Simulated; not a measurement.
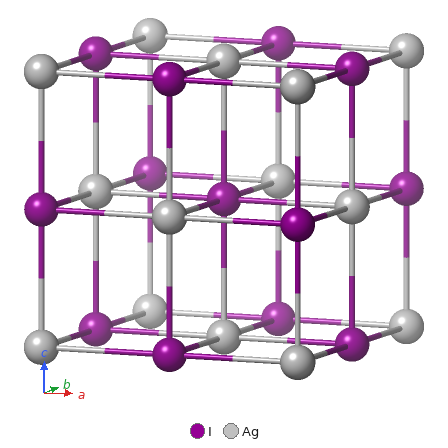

System: AgI, space group Fm-3m (No. 225). The picture shows the conventional cell.

Starting cell:
```yaml
crystal:
  lattice:
    - [0.00000, 3.08450, 3.08450]
    - [3.08450, 0.00000, 3.08450]
    - [3.08450, 3.08450, 0.00000]
  atoms:
    - { symbol: I, position: [0.50000, 0.50000, 0.50000] }
    - { symbol: Ag, position: [0.00000, 0.00000, 0.00000] }
```

Computed with an electronic-structure code: all-electron LAPW DFT, no spin polarisation; energies at scaled volumes of the given cell, shape and fractions fixed, counted from the fit's minimum, third-order Birch-Murnaghan fit. Level: PBE.

k mesh 8×8×8; occupations Fermi–Dirac; smearing width 0.05 eV; potentials all electron LAPW, scalar relativistic; program settings basis error eV/atom 0.0005.

What does the calculation give for the energy and pressure against volume? The volume takes the values 27.59, 28.17, 28.76, 29.35, 29.93, 30.52, 31.11 Å³/atom.

A third-order Birch–Murnaghan fit gives V0 = 29.20 Å³/atom, B0 = 34.6 GPa and B′ = 5.5. The energy is 10.86 meV/atom at volume 27.59 Å³/atom and 11.76 meV/atom at 31.11 Å³/atom; the lowest computed point is at volume 29.35 Å³/atom (0.08 meV/atom), in a single well. The pressure falls from 2.30 GPa at volume 27.59 Å³/atom to −1.84 GPa at 31.11 Å³/atom, and changes sign near 29.21 Å³/atom.

```json
{"volume (Å³/atom)": "27.59", "energy (meV/atom)": "10.86", "pressure (GPa)": "2.30"}
{"volume (Å³/atom)": "28.17", "energy (meV/atom)": "4.20", "pressure (GPa)": "1.37"}
{"volume (Å³/atom)": "28.76", "energy (meV/atom)": "0.73", "pressure (GPa)": "0.55"}
{"volume (Å³/atom)": "29.35", "energy (meV/atom)": "0.08", "pressure (GPa)": "-0.17"}
{"volume (Å³/atom)": "29.93", "energy (meV/atom)": "1.90", "pressure (GPa)": "-0.80"}
{"volume (Å³/atom)": "30.52", "energy (meV/atom)": "5.88", "pressure (GPa)": "-1.36"}
{"volume (Å³/atom)": "31.11", "energy (meV/atom)": "11.76", "pressure (GPa)": "-1.84"}
```

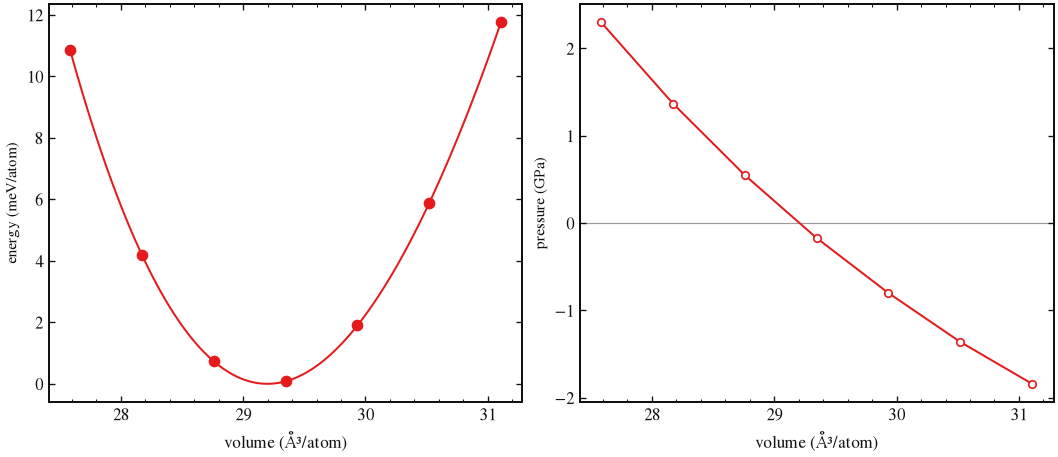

Timing: the PBE equation of state behind this (2 atoms in its input) took 30 s of wall time on one thread of AMD EPYC 9R45 (Zen 5). The host was shared, and the program was a development build.
